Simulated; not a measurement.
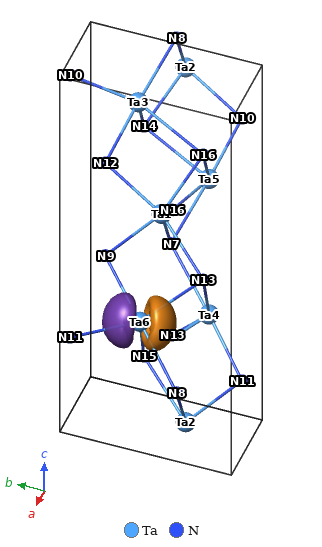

Ta3N5: one atom of the 16-atom cell (and its periodic copies) was moved a little. Density after less density before, orange at +0.15 and purple at −0.15 e/Å³, seen at an oblique angle; cell a = 3.89 Å, b = 5.46 Å, c = 10.26 Å, α = 90.00°, β = 90.00°, γ = 110.83°. The lobes lie largely inside the PAW sphere, where the density is a smoothed one.

Space group Cmcm; the calculation finds a residual pressure of about 5 GPa at this fixed cell.

All numbers below come from an electronic-structure code, DFT PBE, scalar-relativistic, plane waves, PAW.

Find the displaced atom and its direction.

Ta6 moved towards the orange lobe, to the right in the picture. In the run the shift was 0.05 Å along [−1 −2 0] in the axes of the cell drawn.

What restoring force does the calculation give for this move?

The force on it changes by 1.18 eV/Å along the move, against it: a stiffness of about 24 eV/Å² for this sublattice shift.

Run times: 2.6 min (moved atom) and 2.1 min (base cell), on 4 threads of Arm Neoverse N1, on a shared host.
